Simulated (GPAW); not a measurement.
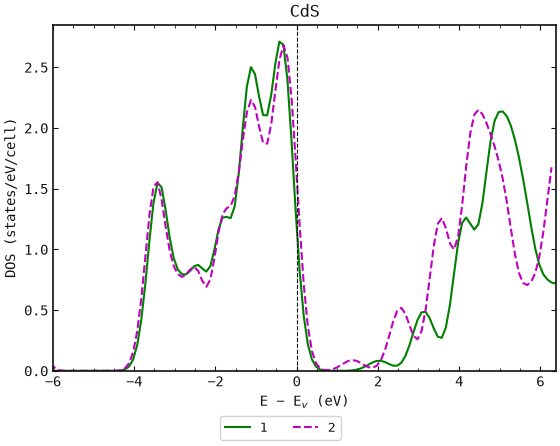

Total densities of states of CdS, space group P3m1, 2 atoms in the cell (a = 4.261 Å, c = 5.804 Å (hexagonal axes)), by two methods on the same cell. The DOS curves are built from the levels of the k mesh with Gaussians 0.55 eV wide, which also blur the band edges; ripples of that width can come from the mesh. Each is counted from its own valence-band top.

> Which curve is which? The methods: r2SCAN, LDA.

1 is r2SCAN; 2 is LDA. r2SCAN gives a gap of 1.87 eV and LDA gives a gap of 1.24 eV.

Settings. r2SCAN: GPAW PAW data sets (gpaw-data 1.2.1), no spin polarisation, no spin-orbit coupling, 6×6×4 k mesh, 600 eV cutoff, Fermi-Dirac smearing of 0.05 eV (GPAW 26.7.0). LDA: the program's PAW data sets (release 1.2.1) made for this functional, no spin polarisation, no spin-orbit coupling, 6×6×4 k mesh, 600 eV cutoff, Fermi-Dirac smearing of 0.05 eV (GPAW).

Gaps are the smallest over all k points computed. LDA, GGA and most meta-GGA functionals understate gaps. The usual form of CdS is wurtzite or zincblende. r2SCAN: the PAW data sets were made with another functional.

Wall time of the runs with 2 atoms in the input: LDA band structure, 66 s; r2SCAN band structure, 3.3 min. They ran on one thread of Arm Neoverse V2. The times give a sense of scale, and aren't a controlled comparison. The hosts were shared with other jobs, which can slow a run.
